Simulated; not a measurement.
# Geometry relaxation of Pd

- system: Pd (1 atom in the cell)
- method: DFT PBE, scalar-relativistic, plane waves, PAW, no spin polarisation

The structure derives from an entry of the Crystallography Open Database. Figures and captions count atoms from 1; the log counts them from 0 in places.

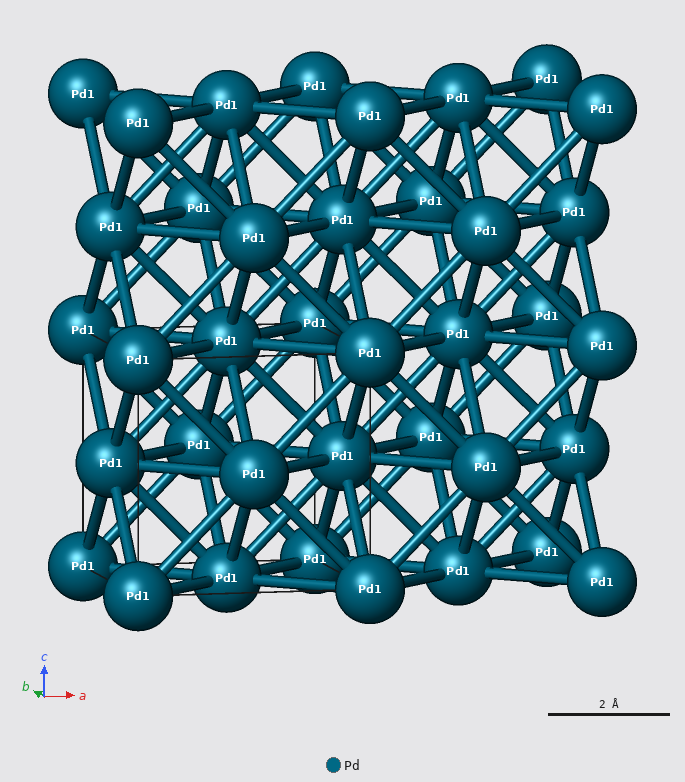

Fig. 1: The input geometry (ball-and-stick view of the cell 4 times as large as that of the calculation, set on its symmetry axes, repeated 2 × 1 × 2, seen slightly off an axis; atoms are numbered from 1 in the order of the input). An atom can appear more than once, as a periodic image. Near neighbours in the periodic cell (some may lie outside the picture): Pd has 12 Pd at 2.79 Å.

### Results in brief

- outcome: converged
- space group (tolerance 0.01 Å): Fm-3m (225)
- electrons treated: 18
- free energy: −6972.8578 eV
- Fermi energy: 18.828 eV
- gap on the k-point mesh: none (metallic)
- pressure: −0.01 GPa
- final volume: 15.32 Å³
- largest force (length of the vector) at the end: under 0.001 eV/Å
- final cell: a = 2.788 Å, b = 2.788 Å, c = 2.788 Å, α = 60.00°, β = 60.00°, γ = 60.00°
- hardware: 1 thread of Arm Neoverse V1, 24 GiB of memory available, shared host
- wall time: 11 s
- peak memory: 0.31 GiB

### Input file
```yaml
crystal:
  lattice:
    - [0.0, -1.9762093543, -1.9762093543]
    - [1.9762093543, 0.0, -1.9762093543]
    - [1.9762093543, -1.9762093543, 0.0]
  atoms:
    - { symbol: Pd, position: [0.0, 0.0, 0.0] }
basis:
  ecutwfc: 420
kpoints:
  mp_grid: { grid: [18, 18, 18] }
hamiltonian:
  xc: pbe
scf:
  occupations: { method: gaussian, width: 0.1 }
output:
  forces: true
  stress: true
  eigenvalues: true
  write_density: true
  write_potential: true
  elf: true
  volumetric_format: npy
relax:
  adjacent_minimum: "off"
  f_tol: 0.005
  max_steps: 80
  cell: { stress_tol: 0.05 }
```

Launched with:
```bash
dft run input.yaml --threads 1 --pin off --max-ram 2560MiB --backend cpu --events-out ev --progress --plain --runs-dir out
```

### Log
```
Engine: dft, aarch64-unknown-linux-gnu
Pseudopotentials: kind: paw
Pseudopotential: Pd, paw, valence charge 18, recommended cutoff 420 eV (normal), Pd.paw
Functional definition: PBE
  parameter kappa = 0.804
  parameter beta = 0.06672455060314922
  exchange = pbe_x(kappa = kappa, mu = beta*pi^2/3)
  correlation = pbe_c(beta = beta)
Crystal: 1 atoms, lattice volume = 15.436 Å³
Basis set: ecut = 420 eV, 307 PW (Γ), exchange–correlation on 40×40×40 points (8 copies of the dense FFT grid, shifted against one another)
Bands: 13, of which v1, the nominal top of the filled ones, is band 9 counted from 1 (8 counted from 0)
Symmetry: 48 space group operations
Space group: Fm-3m (ITA 225), of the structure as read, at distance tolerance 2.5e-5 Å
k-points: 195 of 5832
Non-local potential: Pd, projectors of the file, l = 0: 2, l = 1: 2, l = 2: 2, l = 3: 1
PAW form: soft (Blöchl's): semilocal exchange-correlation on the pseudo side does not see the compensation charge
PAW one-centre angular grid: Pd, 590 points (default); XC on 64 Gauss nodes
Initial density: superposition of atomic densities (neutral atoms: chi_scale 0, normalization atom), corrected by the library's trained network
Initial wavefunctions: pseudopotential atomic-orbital guess
Functional: x = pbe(κ = 0.804, μ = 0.2195149727645171), c = pbe(β = 0.06672455060314922)
SCF iter   1: F=—  HF=-6972.857336 eV  |F-HF|=—  |Δ(HF+E_count)|=         —  Δρ=4.68e-3  dr2=1.20e-3  ethr=1.77e-3  ⟨swp⟩=5.0  Hψ=14681  notcnv=0
preconditioner: auto → none  [metal: Δε(μ)=0.007 eV  Ē_g=13.792 eV  σ=0.100 eV  W_gap=0.04  n_scr=8 (ndim 8)  ℏωp=29.9 eV  f_vac=0.000  D(μ)=2.45/eV (n_scr^D=50)  sad-step TF]
SCF iter   2: F=—  HF=-6972.857163 eV  |F-HF|=—  |Δ(HF+E_count)|=   1.73e-4  Δρ=2.28e-3  dr2=1.74e-4  ethr=6.64e-6  ⟨swp⟩=1.2  Hψ=4144  notcnv=0
SCF iter   3: F=—  HF=-6972.857266 eV  |F-HF|=—  |Δ(HF+E_count)|=   1.03e-4  Δρ=6.33e-4  dr2=4.58e-5  ethr=9.67e-7  ⟨swp⟩=1.0  Hψ=2535  notcnv=0
SCF iter   4: F=—  HF=-6972.857261 eV  |F-HF|=—  |Δ(HF+E_count)|=   4.81e-6  Δρ=9.07e-5  dr2=4.02e-7  ethr=2.54e-7  ⟨swp⟩=2.1  Hψ=3388  notcnv=0
iter 5 did not close the SCF: its close was put off for the readings that it lacked (scf_convergence_deferred on its scf_iter line)
SCF iter   5: F=-6972.857261 eV  HF=-6972.857261 eV  |F-HF|=2.91e-8  |Δ(HF+E_count)|=   4.74e-7  Δρ=2.67e-5  dr2=6.38e-8  ethr=2.23e-9  ⟨swp⟩=2.8  Hψ=4594  notcnv=0
SCF iter   6: F=-6972.857261 eV  HF=-6972.857261 eV  |F-HF|=3.09e-9  |Δ(HF+E_count)|=   1.42e-8  Δρ=7.73e-6  dr2=5.79e-9  ethr=3.55e-10  ⟨swp⟩=5.0  Hψ=12040  notcnv=0
SCF 1 converged in 6 iterations: F = -6972.857261 eV  dr2 = 5.79e-9
  greatest PAW one-centre occupation: 0.999 electrons in one spin orbital (limit 2), on the Pd atom at site 0 (counted from 0), in its partial waves of l = 0
relax step   1: F+E_penalty+E_count = -6972.85726132 eV  Δ(F+E_penalty+E_count) = +0.000e0 eV  max|allowed force component| = 0.000e0 eV/Å  Δτ_max = 0.0000 Å  P = -1.288 GPa  Ω = 15.436 Å³  (6 SCF iters, dr2 threshold 1.00e-7 eV, accepted)
Crystal: 1 atoms, lattice volume = 15.221 Å³
Initial density: handed on by an earlier stage of this run
Initial wavefunctions: those handed on with the density
iter 1 solved again at ethr=1.38e-6 eV; its pass at ethr=3.10e-3 eV (dr2=2.49e-4 eV) is discarded
SCF iter   1: F=—  HF=-6972.857583 eV  |F-HF|=—  |Δ(HF+E_count)|=         —  Δρ=1.40e-3  dr2=2.81e-4  ethr=1.38e-6  ⟨swp⟩=2.1  Hψ=17063  notcnv=0
preconditioner: auto → none  [metal: Δε(μ)=0.008 eV  Ē_g=13.918 eV  σ=0.100 eV  W_gap=0.04  n_scr=8 (ndim 8)  ℏωp=30.1 eV  f_vac=0.000  D(μ)=2.42/eV (n_scr^D=50)]
SCF iter   2: F=—  HF=-6972.857541 eV  |F-HF|=—  |Δ(HF+E_count)|=   4.13e-5  Δρ=8.73e-4  dr2=5.48e-5  ethr=1.38e-6  ⟨swp⟩=2.0  Hψ=3479  notcnv=0
SCF iter   3: F=—  HF=-6972.857526 eV  |F-HF|=—  |Δ(HF+E_count)|=   1.57e-5  Δρ=3.27e-4  dr2=8.25e-6  ethr=3.05e-7  ⟨swp⟩=2.3  Hψ=3742  notcnv=0
SCF iter   4: F=—  HF=-6972.857526 eV  |F-HF|=—  |Δ(HF+E_count)|=   4.52e-8  Δρ=7.01e-5  dr2=3.59e-7  ethr=4.59e-8  ⟨swp⟩=1.0  Hψ=2535  notcnv=0
SCF iter   5: F=-6972.857526 eV  HF=-6972.857526 eV  |F-HF|=1.10e-9  |Δ(HF+E_count)|=   5.69e-8  Δρ=7.89e-6  dr2=3.67e-9  ethr=5.56e-10  ⟨swp⟩=6.4  Hψ=11615  notcnv=0
SCF 2 converged in 5 iterations: F = -6972.857526 eV  dr2 = 3.67e-9
relax step   2: F+E_penalty+E_count = -6972.85752583 eV  Δ(F+E_penalty+E_count) = -2.645e-4 eV  max|allowed force component| = 0.000e0 eV/Å  Δτ_max = 0.0000 Å  P = +1.057 GPa  Ω = 15.221 Å³  energy of the carried Pulay correction = +8.564e-5 eV  (5 SCF iters, dr2 threshold 1.00e-7 eV, accepted)
Crystal: 1 atoms, lattice volume = 15.317 Å³
iter 1 solved again at ethr=2.39e-7 eV; its pass at ethr=3.10e-3 eV (dr2=4.30e-5 eV) is discarded
SCF iter   1: F=—  HF=-6972.857807 eV  |F-HF|=—  |Δ(HF+E_count)|=         —  Δρ=6.18e-4  dr2=5.54e-5  ethr=2.39e-7  ⟨swp⟩=2.1  Hψ=16389  notcnv=0
preconditioner: auto → none  [metal: Δε(μ)=0.007 eV  Ē_g=13.862 eV  σ=0.100 eV  W_gap=0.04  n_scr=8 (ndim 8)  ℏωp=30.0 eV  f_vac=0.000  D(μ)=2.44/eV (n_scr^D=50)]
SCF iter   2: F=—  HF=-6972.857799 eV  |F-HF|=—  |Δ(HF+E_count)|=   8.00e-6  Δρ=3.88e-4  dr2=1.10e-5  ethr=2.39e-7  ⟨swp⟩=2.0  Hψ=3491  notcnv=0
SCF iter   3: F=—  HF=-6972.857797 eV  |F-HF|=—  |Δ(HF+E_count)|=   2.53e-6  Δρ=1.45e-4  dr2=1.64e-6  ethr=6.12e-8  ⟨swp⟩=2.3  Hψ=3747  notcnv=0
SCF iter   4: F=-6972.857797 eV  HF=-6972.857797 eV  |F-HF|=4.86e-9  |Δ(HF+E_count)|=   1.17e-8  Δρ=3.07e-5  dr2=6.89e-8  ethr=5.56e-10  ⟨swp⟩=5.8  Hψ=13069  notcnv=0
SCF 3 converged in 4 iterations: F = -6972.857797 eV  dr2 = 6.89e-8
relax step   3: F+E_penalty+E_count = -6972.85779681 eV  Δ(F+E_penalty+E_count) = -2.710e-4 eV  max|allowed force component| = 0.000e0 eV/Å  Δτ_max = 0.0000 Å  P = -0.020 GPa  Ω = 15.317 Å³  energy of the carried Pulay correction = +4.718e-5 eV  (4 SCF iters, dr2 threshold 1.00e-7 eV, accepted)
Initial wavefunctions: pseudopotential atomic-orbital guess (no wavefunctions were taken with the density)
iter 1 solved again at ethr=1.66e-8 eV; its pass at ethr=3.10e-3 eV (dr2=2.98e-6 eV) is discarded
SCF iter   1: F=—  HF=-6972.857751 eV  |F-HF|=—  |Δ(HF+E_count)|=         —  Δρ=3.17e-5  dr2=6.53e-8  ethr=1.66e-8  ⟨swp⟩=2.5  Hψ=20622  notcnv=0
preconditioner: auto → none  [metal: Δε(μ)=0.007 eV  Ē_g=13.860 eV  σ=0.100 eV  W_gap=0.04  n_scr=8 (ndim 8)  ℏωp=30.0 eV  f_vac=0.000  D(μ)=2.44/eV (n_scr^D=50)]
SCF iter   2: F=—  HF=-6972.857751 eV  |F-HF|=—  |Δ(HF+E_count)|=   1.30e-7  Δρ=1.97e-5  dr2=1.80e-8  ethr=3.63e-10  ⟨swp⟩=2.1  Hψ=3443  notcnv=0
SCF iter   3: F=—  HF=-6972.857751 eV  |F-HF|=—  |Δ(HF+E_count)|=   9.70e-9  Δρ=7.77e-6  dr2=6.41e-9  ethr=9.97e-11  ⟨swp⟩=2.3  Hψ=3796  notcnv=0
SCF iter   4: F=-6972.857751 eV  HF=-6972.857751 eV  |F-HF|=3.64e-12  |Δ(HF+E_count)|=  7.86e-10  Δρ=2.98e-7  dr2=5.20e-12  ethr=1.00e-12  ⟨swp⟩=4.7  Hψ=12047  notcnv=0
SCF 4 converged in 4 iterations: F = -6972.857751 eV  dr2 = 5.20e-12
relax step   4: F+E_penalty+E_count = -6972.85775079 eV  Δ(F+E_penalty+E_count) = +4.602e-5 eV  max|allowed force component| = 0.000e0 eV/Å  Δτ_max = 0.0000 Å  P = -0.014 GPa  Ω = 15.317 Å³  stress off target by 1.42e-2 GPa  SCF on the basis re-selected at this cell (its energy is not comparable with the rows above)  (4 SCF iters)
```

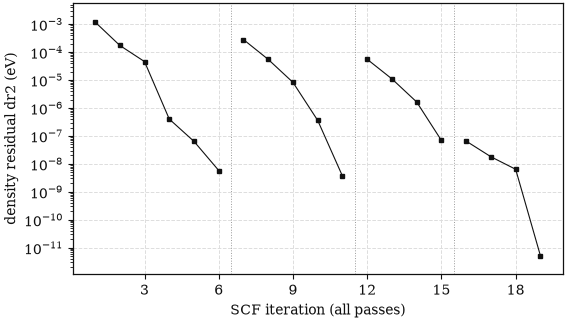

Fig. 2: Convergence of the self-consistent field: density residual dr2 against the SCF iteration. The dotted lines part the SCF passes of the relaxation: geometry steps, rejected trials and re-solves on a re-selected basis. The passes take 6, 5, 4 and 4 iterations.

```
basis re-selected at this cell: Δ(F+E_penalty+E_count) = +4.602e-5 eV, ΔP = +0.005 GPa vs the last step (what re-selecting the basis moved, of the pressure what is left beyond the Pulay correction that the steps carried, after the strain that the cell walked since its last selection, with what the two solves' SCF thresholds leave and, on support functions, any second-order correction that the steps lacked; it is no measure of the basis error at this ecutwfc). This SCF's stress stands 1.42e-2 GPa from its target on what of the cell is left free (relax.cell.stress_tol is 5.00e-2 GPa) and its largest allowed force component is 0.00e0 eV/Å (relax.f_tol is 5.00e-3 eV/Å): within both
SCF converged after 4 iterations
Free energy (F): -6972.857751 eV
Harris-Foulkes:  -6972.857751 eV  (|F-HF|=3.64e-12)
Internal energy: -6972.845543 eV  (E = F + TS)
E sigma→0 (E₀):  -6972.851647 eV
Entropy (-TS):   -0.012208 eV (-12.208 meV/atom)
Fermi energy:    18.828468 eV
--- Per-component energies (eV) ---
  E_band       = -151.781106
  E_kinetic    = 513.130337
  E_local      = -1801.614816  (includes V_loc(G=0)·N_el)
  E_nonlocal   = 217.195367
  E_hartree    = 730.107230
  E_xc         = -168.480493
  E_vxc        = -211.359506  (∫ρ·V_xc dr)
  E_paw        = -3750.191418  (= ΣΔE_a)
  E_vpaw       = -329.347077  (= ΣTr[D̂ρ^β])
  E_aug_tail   = 0.000199  (compensation charges beyond the density's cutoff)
  E_ewald      = -2712.991950
  E_smearing   = -0.012208  (= −TS)
  E_closure    = 0.000000  (closes the sum)
  Σ components = -6972.857751   (vs F -6972.857751, Δ=0.00e0)
--- Forces (eV/Å), atoms counted from 1 ---
  atom   1  Pd    -0.00000000    -0.00000000     0.00000000
  max |Σ_I F_I| component: 8.22e-32 eV/Å
--- Stress (GPa, compression-positive) ---
       -0.014180       0.000000       0.000000
        0.000000      -0.014180      -0.000000
        0.000000       0.000000      -0.014180
  P = ⅓ Tr σ = -0.0142 GPa (-0.142 kbar)
--- Band table (eV; the first three rows and the last of 195) ---
  k-point 0: bands = ["-65.1827", "-30.7102", "-30.7102", "-30.7102", "11.9638", "16.1549", "16.1549", "16.1549", "17.6710", "17.6710", "35.8304", "40.3393", "40.3393"]
  k-point 1: bands = ["-65.1813", "-30.7212", "-30.7118", "-30.7118", "12.0730", "16.1174", "16.1921", "16.1921", "17.6534", "17.6534", "35.9397", "39.6139", "40.4575"]
  k-point 2: bands = ["-65.1773", "-30.7528", "-30.7163", "-30.7163", "12.3887", "16.0237", "16.2891", "16.2891", "17.6167", "17.6167", "36.1651", "38.1330", "40.7953"]
  k-point 194: bands = ["-65.1217", "-30.9656", "-30.9301", "-30.8474", "14.7151", "15.3090", "16.0133", "17.6377", "19.1021", "26.7920", "28.2455", "28.8777", "30.1813"]
--- Relaxed structure (3 steps of the walk, 3 accepted, 1 SCFs on fresh bases) ---
  F+E_penalty+E_count = -6972.85775079 eV   max|allowed force component| = 0.000e0 eV/Å   (the final SCF, on the basis selected at the relaxed cell)
  cell:  # Å, volume = 15.3170 Å³
    - [1.5286116098686772e-34, -1.9711269191936425, -1.9711269191936425]
    - [1.9711269191936425, -2.1655331139806256e-34, -1.9711269191936425]
    - [1.9711269191936425, -1.9711269191936425, -1.9107645123358462e-34]
  atoms:
    - { symbol: Pd, position: [-0.0, 0.0, 0.0] }
```

### Trajectory as extended XYZ (Å, eV, eV/Å), 4 frames, from step=1 to step=4
```
1
Lattice="0.0000 -1.9762 -1.9762 1.9762 0.0000 -1.9762 1.9762 -1.9762 0.0000" Properties=species:S:1:pos:R:3:forces:R:3 step=1 energy=-6972.85726 pressure_GPa=-1.29
Pd    0.0000    0.0000    0.0000    0.0000   0.0000   0.0000
1
Lattice="0.0000 -1.9670 -1.9670 1.9670 0.0000 -1.9670 1.9670 -1.9670 0.0000" Properties=species:S:1:pos:R:3:forces:R:3 step=2 energy=-6972.85753 pressure_GPa=1.06
Pd    0.0000    0.0000    0.0000    0.0000   0.0000   0.0000
1
Lattice="0.0000 -1.9711 -1.9711 1.9711 0.0000 -1.9711 1.9711 -1.9711 0.0000" Properties=species:S:1:pos:R:3:forces:R:3 step=3 energy=-6972.85780 pressure_GPa=-0.02
Pd    0.0000    0.0000    0.0000    0.0000   0.0000   0.0000
1
Lattice="0.0000 -1.9711 -1.9711 1.9711 0.0000 -1.9711 1.9711 -1.9711 0.0000" Properties=species:S:1:pos:R:3:forces:R:3 step=4 energy=-6972.85775 pressure_GPa=-0.01
Pd    0.0000    0.0000    0.0000    0.0000   0.0000   0.0000
```

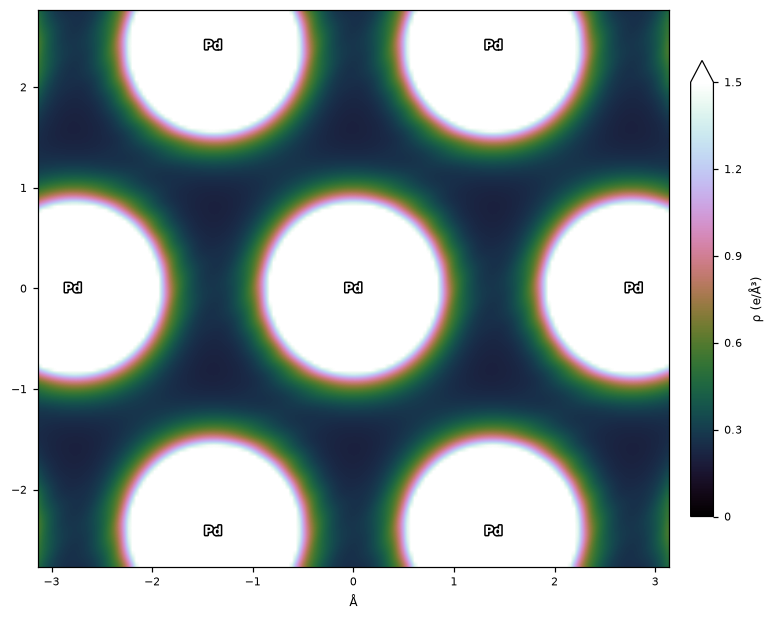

Fig. 3: Valence electron density on the (111) plane of the conventional cell. The section cuts through Pd sites. Pd–Pd (2.79 Å): ρ at the midpoint is about 0.28 e/Å³. Away from the nuclei the density in this plane falls to 0.2 e/Å³ at its lowest. In a PAW calculation such maps are meaningful between the atoms, not at the nuclei.
